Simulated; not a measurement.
## Hf₃N₄: an electron-density study

Space group Fd-3m. The cell comes from a database of computed structures, not from a measurement.

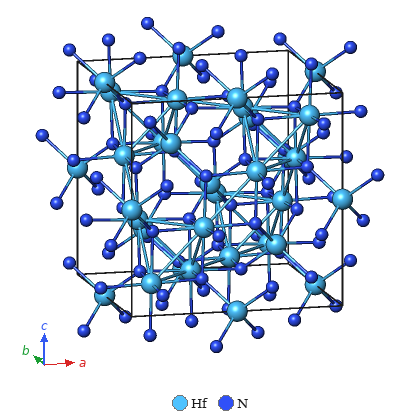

The conventional cell.

Hf₃N₄, 56 atoms, a = 9.02 Å, b = 9.02 Å, c = 9.02 Å, α = 90.00°, β = 90.00°, γ = 90.00°.

These are results of DFT PBEsol, scalar-relativistic, plane waves, PAW, not measurements.

Core electrons are frozen (PAW), so the maps are meaningful between the atoms, not at the nuclei.

## 1. Bonding charge

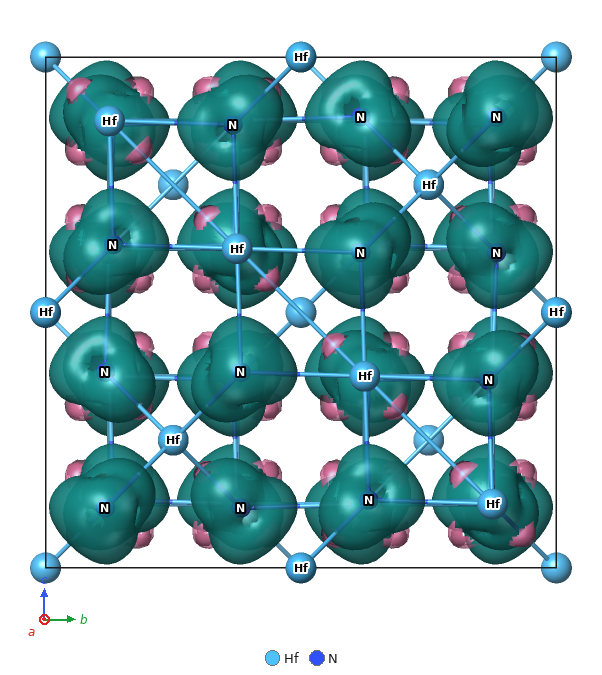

Deformation density (self-consistent density less superposed neutral spherical atoms): teal surfaces at +0.1 and pink ones at −0.1 e/Å³, in the conventional cell seen along the a axis (the regions close to the nuclei are left out). Cores are masked to 1.0 Å (Hf) and 0.6 Å (N).

> Where does charge go when the atoms form this crystal?

Hf–N (2.07 Å): Δρ is +0.1 e/Å³ at the midpoint (close to a masked core, so read it with care).
Hf–Hf (3.19 Å): Δρ is −0.02 e/Å³ at the midpoint.
Over the whole cell, outside the masked cores, the largest gain lies at the edge of the masked core of N, and the largest loss lies at the edge of the masked core of Hf.
The rearranged charge, half the integral of |Δρ|, is about 0.34 e an atom.
Bader charges: Hf +2.31 and N −1.73 e.

## 2. States by energy

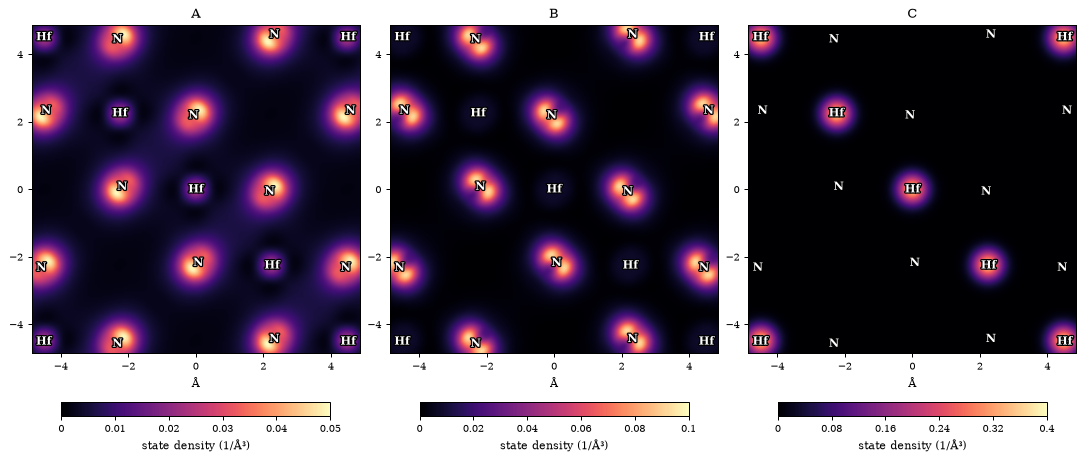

Hf₃N₄: densities of the states in three energy windows, on the (100) plane of the conventional cell.

> Match the panels to the energy ranges (zero at the valence-band maximum): −11.0 to −10.5 eV, −6.1 to −4.0 eV and −0.6 to 0.0 eV.

Panel A: −6.1 to −4.0 eV, the lower third of the upper valence band, mainly N 2p (55 %) and Hf 5d (30 %).
Panel B: −0.6 to 0.0 eV, the top of the valence band, mainly N 2p (90 %).
Panel C: −11.0 to −10.5 eV, a separate group of bands, mainly Hf 4f (over 95 %).
The characters are Löwdin shares on a minimal set of atomic orbitals.

## 3. Moving an atom

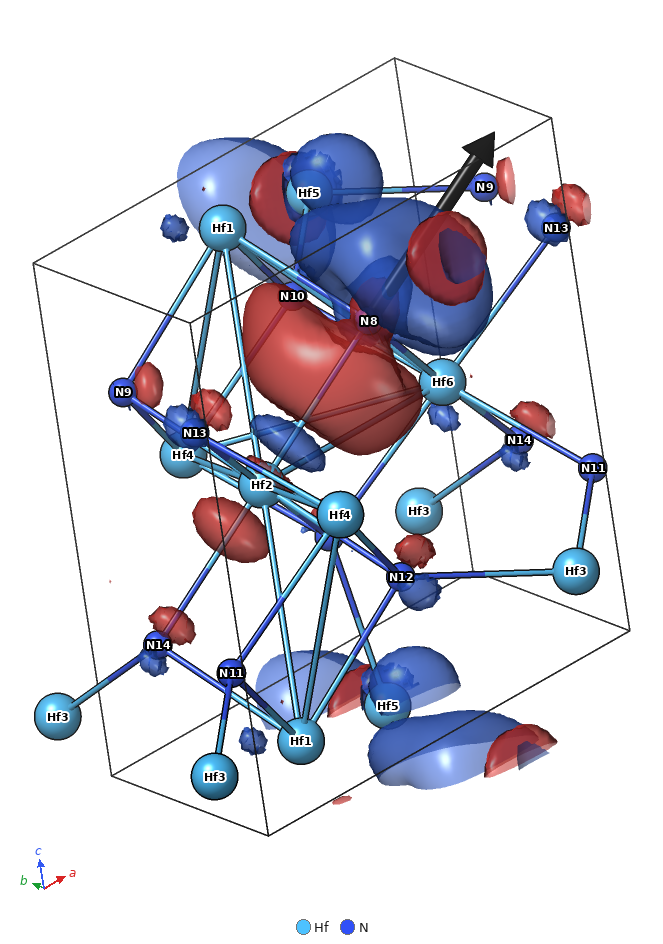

N8 was moved by 0.05 Å along [1 −1 1] in the axes of the cell drawn (arrow, not to scale). Change of the density less the rigid motion of the neutral atom's own density: blue surfaces at +0.003 and red ones at −0.003 e/Å³, in the cell of the calculation (origin moved) seen slightly off an axis.

> How do the electrons respond beyond following the atom?

About 0.07 e is rearranged in the cell. Outside the cores the largest gain, 0.02 e/Å³, lies 0.8 Å from a nitrogen nucleus and 1.2 Å from a hafnium one, and the largest loss, 0.02 e/Å³, lies 0.9 Å from a nitrogen nucleus and 1.4 Å from a hafnium one.

> How much does the computed force on the atom change?

The force on it changes by 0.62 eV/Å along the move, against it: a stiffness of about 12 eV/Å² for this sublattice shift.

## 4. Change of volume

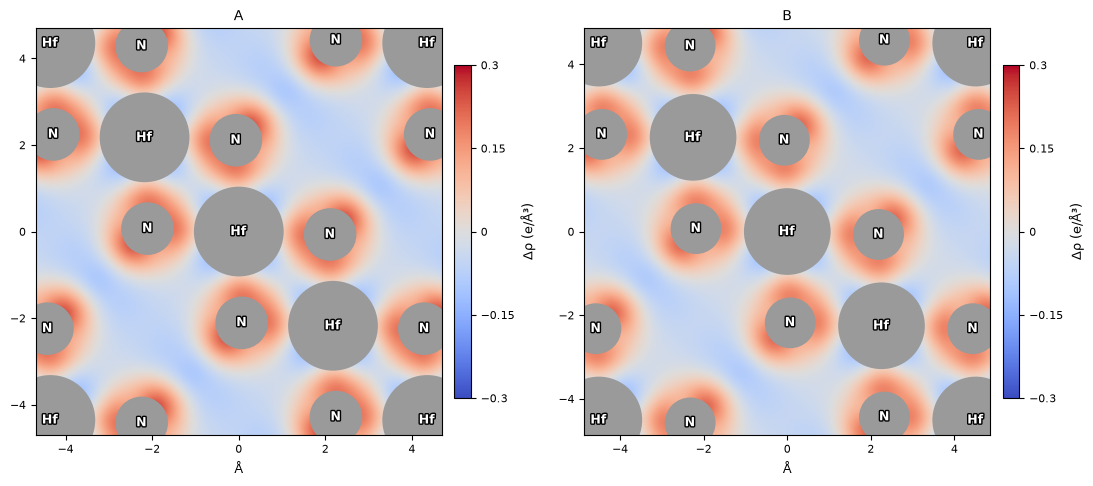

Hf₃N₄: deformation density on the (010) plane of the conventional cell at two volumes, with the same fractional coordinates and one colour scale. Grey discs cover the cores. Panel A has 90 % of the volume of panel B.

> How do bonds, bonding charge and pressure respond to this change of volume?

The pressure is −1 GPa in B and 28 GPa in A.
Bader charges in B: Hf +2.31 and N −1.73 e; in A: Hf +2.28 and N −1.71 e.
The rearranged charge is 0.34 e an atom in B and 0.34 e in A.

## 5. Putting it together

Charge passes from Hf (Pauling electronegativity 1.30) to N (3.04), the direction that the scale predicts; the Bader charges fall short of whole formal charges, as they usually do. The two pressures give a mean stiffness −ΔP/Δln V of about 277 GPa over this range, with the atoms held at their fractional positions.

Time and hardware: 4 timed runs behind this (inputs of 14 atoms) needed 5.4 to 52 s of wall time each, on 4 threads of Intel Xeon 6975P-C (Granite Rapids). Launch command: `dft run input.yaml --threads 4 --pin off --max-ram 8192MiB --backend cpu --events-out ev --progress --plain --runs-dir out`. The hosts were shared, so the times are rough. The program was a development build.
